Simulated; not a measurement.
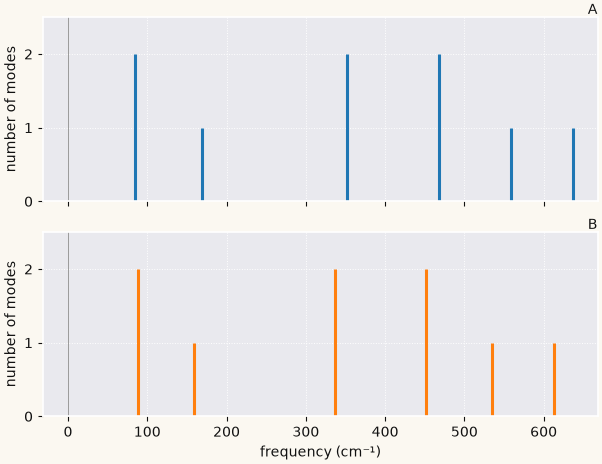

The figure compares two calculations of the zone-centre optical phonon frequencies (the three acoustic modes are left out). The first is for TaN, space group P6_3mc (No. 186).

Cell as given: a = 3.154 Å, b = 3.154 Å, c = 6.100 Å, α = 90.00°, β = 90.00°, γ = 120.00°; 4 atoms.

Method: harmonic phonon frequencies at the zone centre with atoms at rest in the given cell, without the long-range term of polar modes, the three translations left out, imaginary frequencies are negative; plane waves with PAW datasets, Γ-centred k mesh. Level: PBE, no spin polarisation.

```
       setting            value
   wave cutoff           420 eV
        k mesh          18×18×8
   occupations      Fermi–Dirac
smearing width          0.15 eV
      pressure            0 GPa
 phonon method  linear response
```

In the second, the cell is expanded by 2.0 % in volume, to 13.40 Å³/atom, with its shape relaxed.

Which of A and B is the second calculation, and what did the change do?

Answer. B. The highest mode falls from 636.5 to 613.1 cm⁻¹ (−3.7 %) and the lowest optical mode rises from 84.8 to 87.8 cm⁻¹ (+3.5 %). The shift of the highest mode amounts to a Grüneisen parameter of 1.89.

For both, limits of the calculation: metal sensitive to the k mesh.

Run times: of two timed runs behind this (PBE phonon), the shorter took 10 min of wall time and the longer 12 min, on one thread of Intel Xeon Platinum 8375C (Ice Lake). Launch command: `dft run input.yaml --threads 1 --pin off --max-ram 3072MiB --backend cpu --events-out ev --progress --plain --runs-dir out`. The hosts were shared, and the program was a development build.
